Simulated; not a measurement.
**Run report: ZnSe, single-point calculation**

The run: single-point calculation of ZnSe (F-43m, 32 atoms in the cell). Method and program: DFT, PBE, plane waves, PAW, no spin polarisation.

The structure derives from a Materials Project entry. It belongs to a series of runs on one base structure; here: the perfect crystal in a cell of 32 atoms.

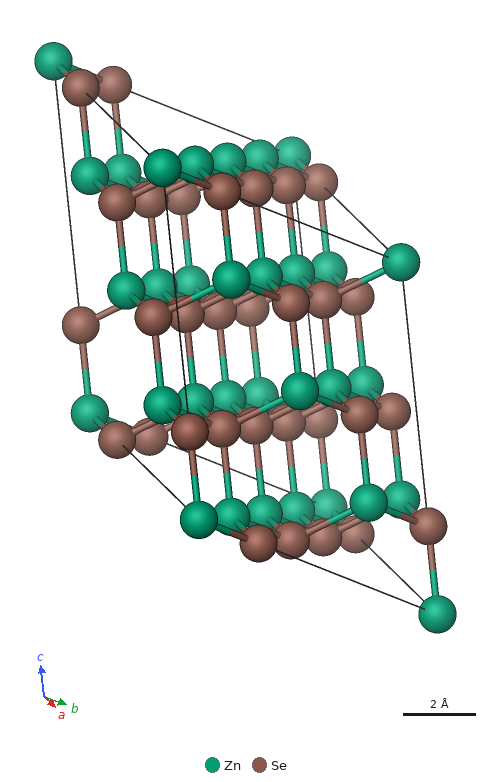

The input geometry (ball-and-stick view of the cell of the calculation, seen slightly off an axis). Near neighbours in the crystal (not all of them lie inside the picture): Zn has 4 Se at 2.48 Å; Se has 4 Zn at 2.48 Å.

Summary

| quantity | value |
| --- | --- |
| outcome | converged |
| space group (tolerance 0.01 Å) | F-43m (216) |
| electrons treated | 448 |
| free energy | −140630.5826 eV |
| Fermi energy | 6.941 eV |
| gap on the k-point mesh | 1.13 eV |
| pressure | 0.45 GPa |
| largest force (length of the vector) | under 0.001 eV/Å |
| hardware | 4 threads of AMD EPYC (Zen 3), 189 GiB of memory available, shared host |
| wall time | 26 s (CPU time 38 s) |
| peak memory | 0.99 GiB |

Notes

Settings noted for this run: the perfect crystal in a cell of 32 atoms. These settings are looser than, or depart from, a standard set-up, so the numbers are not reference values for this system. The k-point mesh is coarse (a preliminary or cheap run), so energies and forces are approximate.

Input
```yaml
crystal:
  lattice:
    - [-5.7317610682, 5.7317610682, -5.7317610682]
    - [5.7317610682, 5.7317610682, 5.7317610682]
    - [5.7317610682, -5.7317610682, -5.7317610682]
  atoms:
    - { symbol: Zn, position: [0.25, 0.25, 0.5] }
    - { symbol: Zn, position: [0.0, 0.5, 0.5] }
    - { symbol: Zn, position: [0.5, 0.25, 0.25] }
    - { symbol: Zn, position: [0.75, 0.75, 0.5] }
    - { symbol: Zn, position: [0.25, 0.5, 0.25] }
    - { symbol: Zn, position: [0.5, 0.0, 0.5] }
    - { symbol: Zn, position: [0.0, 0.75, 0.25] }
    - { symbol: Zn, position: [0.75, 0.25, 0.0] }
    - { symbol: Zn, position: [0.5, 0.5, 0.0] }
    - { symbol: Zn, position: [0.75, 0.0, 0.25] }
    - { symbol: Zn, position: [0.0, 0.25, 0.75] }
    - { symbol: Zn, position: [0.25, 0.75, 0.0] }
    - { symbol: Zn, position: [0.0, 0.0, 0.0] }
    - { symbol: Zn, position: [0.75, 0.5, 0.75] }
    - { symbol: Zn, position: [0.5, 0.75, 0.75] }
    - { symbol: Zn, position: [0.25, 0.0, 0.75] }
    - { symbol: Se, position: [0.25, 0.25, 0.75] }
    - { symbol: Se, position: [0.0, 0.5, 0.75] }
    - { symbol: Se, position: [0.5, 0.25, 0.5] }
    - { symbol: Se, position: [0.75, 0.75, 0.75] }
    - { symbol: Se, position: [0.25, 0.5, 0.5] }
    - { symbol: Se, position: [0.5, 0.0, 0.75] }
    - { symbol: Se, position: [0.0, 0.75, 0.5] }
    - { symbol: Se, position: [0.75, 0.25, 0.25] }
    - { symbol: Se, position: [0.5, 0.5, 0.25] }
    - { symbol: Se, position: [0.75, 0.0, 0.5] }
    - { symbol: Se, position: [0.0, 0.25, 0.0] }
    - { symbol: Se, position: [0.25, 0.75, 0.25] }
    - { symbol: Se, position: [0.0, 0.0, 0.25] }
    - { symbol: Se, position: [0.75, 0.5, 0.0] }
    - { symbol: Se, position: [0.5, 0.75, 0.0] }
    - { symbol: Se, position: [0.25, 0.0, 0.0] }
basis:
  ecutwfc: 420
  xc_grid: 2
kpoints:
  mp_grid: { grid: [1, 1, 1], shift: [0.0, 0.0, 0.0] }
hamiltonian:
  xc: pbe
scf:
  occupations: { method: gaussian, width: 0.01 }
output:
  forces: true
  stress: true
  eigenvalues: true
```

Launch command:
```bash
dft run input.yaml --threads 4 --pin off --max-ram 8192MiB --backend cpu --events-out ev --progress --plain --runs-dir out
```

What the program printed
```
Engine: dft, x86_64-unknown-linux-gnu
Pseudopotentials: kind: paw
Pseudopotential: Zn, paw, valence charge 12, recommended cutoff 420 eV (normal), Zn.paw
Pseudopotential: Se, paw, valence charge 16, recommended cutoff 420 eV (normal), Se.paw
Functional definition: PBE
  parameter kappa = 0.804
  parameter beta = 0.06672455060314922
  exchange = pbe_x(kappa = kappa, mu = beta*pi^2/3)
  correlation = pbe_c(beta = beta)
Crystal: 32 atoms, lattice volume = 753.224 Å³
Basis set: ecut = 420 eV, 14771 PW (Γ), exchange–correlation on 144×144×144 points (8 copies of the dense FFT grid, shifted against one another)
Bands: 269, of which v1, the nominal top of the filled ones, is band 224 counted from 1 (223 counted from 0)
Symmetry: 384 space group operations
Space group: F-43m (ITA 216), of the structure as read, at distance tolerance 9.1e-5 Å
k-points: 1
Non-local potential: Zn, projectors of the file, l = 0: 2, l = 1: 2, l = 2: 3, l = 3: 1
Non-local potential: Se, projectors of the file, l = 0: 2, l = 1: 2, l = 2: 3, l = 3: 1
PAW form: soft (Blöchl's): semilocal exchange-correlation on the pseudo side does not see the compensation charge
PAW one-centre angular grid: Zn, 590 points (default); XC on 64 Gauss nodes
PAW one-centre angular grid: Se, 590 points (default); XC on 64 Gauss nodes
Initial density: superposition of atomic densities (neutral atoms: chi_scale 0, normalization atom), corrected by the library's trained network
Initial wavefunctions: pseudopotential atomic-orbital guess
Functional: x = pbe(κ = 0.804, μ = 0.2195149727645171), c = pbe(β = 0.06672455060314922)
SCF iter   1: F=—  HF=-140630.587977 eV  |F-HF|=—  |Δ(HF+E_count)|=         —  Δρ=1.49e-3  dr2=2.63e-2  ethr=1.77e-3  ⟨swp⟩=6.0  Hψ=1015  notcnv=0
preconditioner: auto → Resta (q_TF=auto, 2.502 Å⁻¹)  ε∞=5.5  [insulator: Δε(μ)=1.147 eV  Ē_g=10.869 eV  σ=0.010 eV  W_gap=1.00  n_scr=200 (ndim 8)  ℏωp=23.0 eV  f_vac=0.130  D(μ)=0.00/eV (n_scr^D=0)  ε∞_Penn≈5.5]
SCF iter   2: F=—  HF=-140630.582862 eV  |F-HF|=—  |Δ(HF+E_count)|=   5.11e-3  Δρ=7.95e-4  dr2=7.61e-3  ethr=5.88e-6  ⟨swp⟩=2.0  Hψ=350  notcnv=0  defer=38
SCF iter   3: F=—  HF=-140630.582342 eV  |F-HF|=—  |Δ(HF+E_count)|=   5.20e-4  Δρ=2.11e-4  dr2=5.95e-4  ethr=1.70e-6  ⟨swp⟩=2.0  Hψ=381  notcnv=0  defer=29
automatic band count: iteration 3 solves 260 bands in place of 269: the levels show a gap, and the empty bands left out lie too high to hold charge; the band table lists the bands solved (type scf.n_extra_bands for more)
SCF iter   4: F=—  HF=-140630.582465 eV  |F-HF|=—  |Δ(HF+E_count)|=   1.23e-4  Δρ=1.12e-4  dr2=1.14e-4  ethr=1.33e-7  ⟨swp⟩=2.0  Hψ=455  notcnv=0  defer=29
SCF iter   5: F=—  HF=-140630.582586 eV  |F-HF|=—  |Δ(HF+E_count)|=   1.22e-4  Δρ=6.81e-5  dr2=3.00e-5  ethr=2.54e-8  ⟨swp⟩=2.0  Hψ=375  notcnv=0  defer=29
SCF iter   6: F=—  HF=-140630.582549 eV  |F-HF|=—  |Δ(HF+E_count)|=   3.73e-5  Δρ=3.74e-5  dr2=6.60e-6  ethr=6.71e-9  ⟨swp⟩=2.0  Hψ=359  notcnv=0  defer=29
SCF iter   7: F=—  HF=-140630.582562 eV  |F-HF|=—  |Δ(HF+E_count)|=   1.33e-5  Δρ=6.61e-6  dr2=3.10e-7  ethr=1.47e-9  ⟨swp⟩=2.0  Hψ=375  notcnv=0  defer=29
SCF iter   8: F=-140630.582564 eV  HF=-140630.582563 eV  |F-HF|=7.38e-8  |Δ(HF+E_count)|=   1.08e-6  Δρ=1.49e-6  dr2=2.05e-8  ethr=2.23e-11  ⟨swp⟩=8.0  Hψ=1104  notcnv=0
SCF 1 converged in 8 iterations: F = -140630.582564 eV  dr2 = 2.05e-8
  greatest PAW one-centre occupation: 1.000 electrons in one spin orbital (limit 2), on the Se atom at site 31 (counted from 0), in its partial waves of l = 2
```

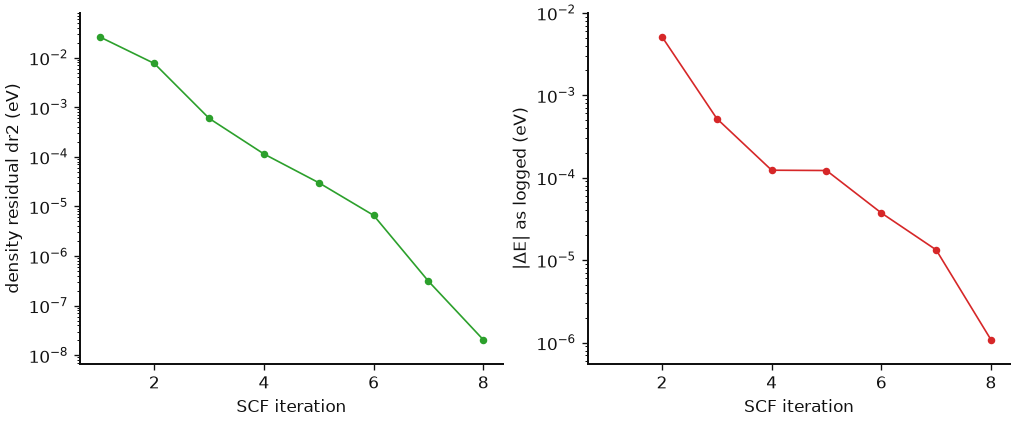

Convergence of the self-consistent field: density residual dr2 and size of the energy change against the SCF iteration. The residual falls at every step.

```
SCF converged after 8 iterations
Free energy (F): -140630.582564 eV
Harris-Foulkes:  -140630.582563 eV  (|F-HF|=7.38e-8)
Internal energy: -140630.582564 eV  (E = F + TS)
E sigma→0 (E₀):  -140630.582564 eV
Fermi energy:    6.941049 eV
--- Per-component energies (eV) ---
  E_band       = -6241.540834
  E_kinetic    = 3997.399942
  E_local      = -71091.547458  (includes V_loc(G=0)·N_el)
  E_nonlocal   = 300.952991
  E_hartree    = 32907.461580
  E_xc         = -3857.108211
  E_vxc        = -2395.558602  (∫ρ·V_xc dr)
  E_paw        = -59839.970651  (= ΣΔE_a)
  E_vpaw       = -2867.695821  (= ΣTr[D̂ρ^β])
  E_aug_tail   = -0.014964  (compensation charges beyond the density's cutoff)
  E_ewald      = -43047.755793
  E_smearing   = -0.000000  (= −TS)
  E_closure    = 0.000000  (closes the sum)
  Σ components = -140630.582564   (vs F -140630.582564, Δ=0.00e0)
--- Forces (eV/Å), atoms counted from 1 ---
  atom   1  Zn    -0.00000000    -0.00000000    -0.00000000
  atom   2  Zn     0.00000000     0.00000000    -0.00000000
  atom   3  Zn    -0.00000000    -0.00000000    -0.00000000
  atom   4  Zn     0.00000000    -0.00000000     0.00000000
  atom   5  Zn    -0.00000000    -0.00000000    -0.00000000
  atom   6  Zn    -0.00000000    -0.00000000    -0.00000000
  atom   7  Zn     0.00000000    -0.00000000    -0.00000000
  atom   8  Zn     0.00000000    -0.00000000    -0.00000000
  atom   9  Zn    -0.00000000    -0.00000000     0.00000000
  atom  10  Zn     0.00000000    -0.00000000     0.00000000
  atom  11  Zn     0.00000000     0.00000000    -0.00000000
  atom  12  Zn    -0.00000000    -0.00000000    -0.00000000
  atom  13  Zn     0.00000000    -0.00000000    -0.00000000
  atom  14  Zn     0.00000000    -0.00000000     0.00000000
  atom  15  Zn    -0.00000000    -0.00000000     0.00000000
  atom  16  Zn    -0.00000000    -0.00000000    -0.00000000
  atom  17  Se    -0.00000000    -0.00000000     0.00000000
  atom  18  Se    -0.00000000     0.00000000     0.00000000
  atom  19  Se     0.00000000    -0.00000000     0.00000000
  atom  20  Se    -0.00000000     0.00000000     0.00000000
  atom  21  Se     0.00000000    -0.00000000     0.00000000
  atom  22  Se    -0.00000000     0.00000000    -0.00000000
  atom  23  Se    -0.00000000     0.00000000     0.00000000
  atom  24  Se    -0.00000000    -0.00000000     0.00000000
  atom  25  Se    -0.00000000     0.00000000     0.00000000
  atom  26  Se    -0.00000000    -0.00000000     0.00000000
  atom  27  Se    -0.00000000     0.00000000    -0.00000000
  atom  28  Se    -0.00000000    -0.00000000     0.00000000
  atom  29  Se     0.00000000    -0.00000000     0.00000000
  atom  30  Se    -0.00000000     0.00000000     0.00000000
  atom  31  Se    -0.00000000    -0.00000000    -0.00000000
  atom  32  Se    -0.00000000    -0.00000000     0.00000000
  max |Σ_I F_I| component: 3.49e-24 eV/Å
--- Stress (GPa, compression-positive) ---
        0.446175       0.000000       0.000000
        0.000000       0.446175      -0.000000
        0.000000      -0.000000       0.446175
  P = ⅓ Tr σ = 0.4462 GPa (4.462 kbar)
--- Band table (eV) ---
  k-point 0: bands = ["-40.3507", "-40.3507", "-40.3507", "-40.3505", "-40.3505", "-40.3505", "-40.3504", "-40.3504", "-40.3504", "-40.3504", "-40.3504", "-40.3504", "-40.3504", "-40.3504", "-40.3504", "-40.3504", "-40.3504", "-40.3504", "-40.3504", "-40.3504", "-40.3504", "-40.3504", "-40.3504", "-40.3504", "-40.3504", "-40.3504", "-40.3504", "-40.3504", "-40.3504", "-40.3504", "-40.3504", "-40.3504", "-40.3504", "-40.3504", "-40.3504", "-40.3504", "-40.3504", "-40.3504", "-40.3504", "-40.3504",
      "-40.3504", "-40.3504", "-40.3502", "-40.3502", "-40.3502", "-40.3502", "-40.3502", "-40.3502", "-40.3468", "-40.3468", "-40.3468", "-40.3468", "-40.3468", "-40.3467", "-40.3467", "-40.3467", "-40.3467", "-40.3467", "-40.3467", "-40.3467", "-40.3467", "-40.3467", "-40.3467", "-40.3467", "-40.3467", "-40.3467", "-40.3467", "-40.3467", "-40.3467", "-40.3467", "-40.3467", "-40.3467", "-40.3467", "-40.3467", "-40.3467", "-40.3467", "-40.3467", "-40.3466", "-40.3466", "-40.3466",
      "-6.6682", "-5.9472", "-5.9472", "-5.9472", "-5.9472", "-5.9472", "-5.9472", "-5.9472", "-5.9472", "-5.9472", "-5.9472", "-5.9472", "-5.9472", "-5.6799", "-5.6799", "-5.6799", "-0.1037", "-0.1037", "-0.1037", "-0.0530", "-0.0530", "-0.0530", "-0.0103", "-0.0103", "-0.0103", "-0.0103", "-0.0103", "-0.0103", "-0.0103", "-0.0103", "-0.0103", "-0.0103", "-0.0103", "-0.0103", "0.0033", "0.0033", "0.0033", "0.0033", "0.0033", "0.0033",
      "0.0033", "0.0033", "0.0033", "0.0033", "0.0033", "0.0033", "0.1267", "0.1267", "0.1267", "0.1267", "0.1267", "0.1267", "0.1444", "0.1444", "0.1444", "0.1444", "0.1444", "0.1444", "0.1444", "0.1444", "0.1444", "0.1444", "0.1444", "0.1444", "0.2221", "0.2221", "0.2221", "0.2221", "0.2221", "0.2221", "0.2221", "0.2221", "0.2221", "0.2221", "0.2221", "0.2221", "0.2324", "0.2324", "0.2763", "0.2763",
      "0.2763", "0.2818", "0.2818", "0.2818", "0.2818", "0.2818", "0.2818", "0.2818", "0.2818", "0.2818", "0.2818", "0.2818", "0.2818", "0.4018", "0.4018", "0.4018", "1.7407", "1.7407", "1.7407", "2.3340", "2.3340", "2.3340", "2.3340", "2.3340", "2.3340", "2.3340", "2.3340", "2.3340", "2.3340", "2.3340", "2.3340", "3.9542", "3.9542", "3.9542", "3.9542", "3.9542", "3.9542", "3.9542", "3.9542", "3.9542",
      "3.9542", "3.9542", "3.9542", "4.2990", "4.2990", "4.2990", "4.2990", "4.2990", "4.2990", "5.5114", "5.5114", "5.5114", "5.5114", "5.5114", "5.5114", "5.5114", "5.5114", "5.5114", "5.5114", "5.5114", "5.5114", "6.3744", "6.3744", "6.3744", "7.5076", "9.4123", "9.4123", "9.4123", "9.8058", "9.8058", "9.8058", "10.3979", "10.3979", "10.3979", "10.3979", "10.3979", "10.3979", "10.3979", "10.3979", "10.3979",
      "10.3979", "10.3979", "10.3979", "12.1559", "12.1559", "12.1559", "12.6964", "12.6964", "12.6964", "12.6964", "12.6964", "12.6964", "12.6964", "12.6964", "12.6964", "12.6964", "12.6964", "12.6964", "13.0985", "13.0985"]
```
